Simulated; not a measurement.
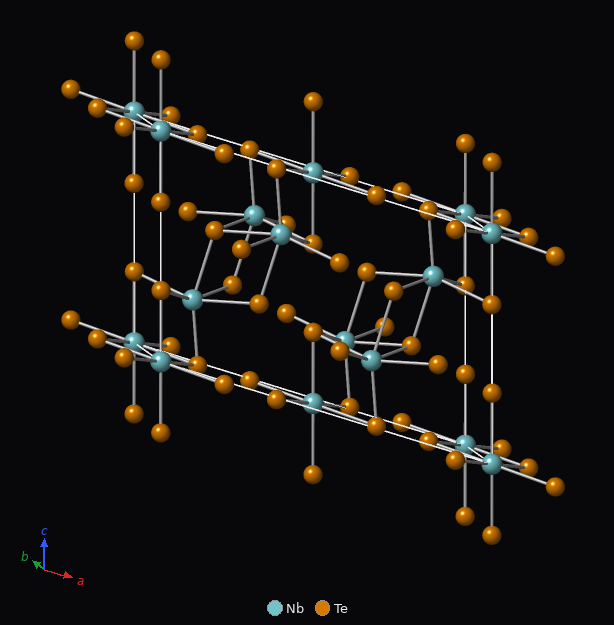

Drawn in the ball-and-stick manner and seen slightly off an axis. The wireframe shows the conventional unit cell. A few atoms beyond the faces are included. Cell: a = 14.52 Å, b = 3.60 Å, c = 9.30 Å, α = 90.00°, β = 110.19°, γ = 90.00°.

The starting point was a structure as deposited in the Crystallography Open Database. Earlier steps of the study, as a rule a relaxation of our own, may have changed the cell and positions, so they can lie some per cent off the listed ones. An electronic-structure calculation with the program was run on it.

### Give a description of the structure.

It has the composition NbTe$_{2}$. It belongs to space group C2/m (No. 12) and has a base-centred monoclinic lattice. The cell comprises 6 formula units: 6 Nb, 12 Te. Each Nb has six Te at about 2.7 to 2.9 Å. The Te atoms are each bonded to three Nb in a trigonal pyramidal arrangement at about 2.7 to 2.9 Å. Some metal-metal contacts may not be counted. The contacts within bonding distance build NbTe2 layers parallel to (20-1).

Method: DFT PBEsol, scalar-relativistic, plane waves, PAW; plane-wave cutoff 420 eV, k-points about 0.18 Å⁻¹ apart, Gaussian smearing of 0.1 eV, no spin polarisation.

### Classify it as metallic or gapped, with the value.

No gap: in this calculation bands cross the Fermi level.

### How are the electrons shared out in a Bader analysis?

Nb +0.87 to +1.00 e; Te -0.51 to -0.44 e.

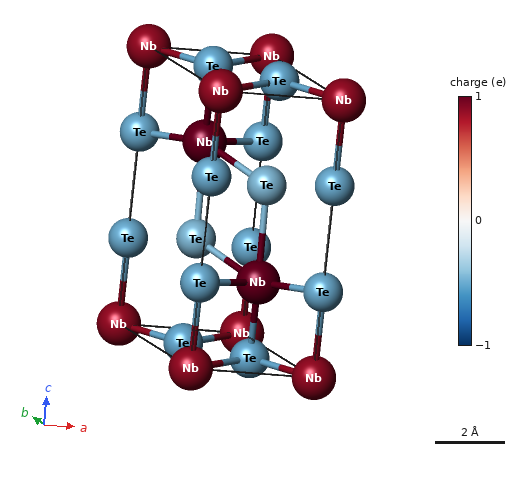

The atoms coloured by those charges. The run's cell of 9 atoms is drawn in a reduced setting, so axes and origin can differ from the first picture.

### Is this an equilibrium geometry for the method given?

Yes. All forces vanish to within 0.01 eV/Å. The pressure is 0.0 GPa, close to zero.

The PBEsol single point behind this (9 atoms in its input) took 6.3 min on 2 threads of Arm Neoverse V1, with a peak memory of 3.7 GiB. The command was `dft run input.yaml --threads 2 --pin off --max-ram 5120MiB --backend cpu --events-out ev --progress --plain --runs-dir out`. The host was shared, and the program was a development build.
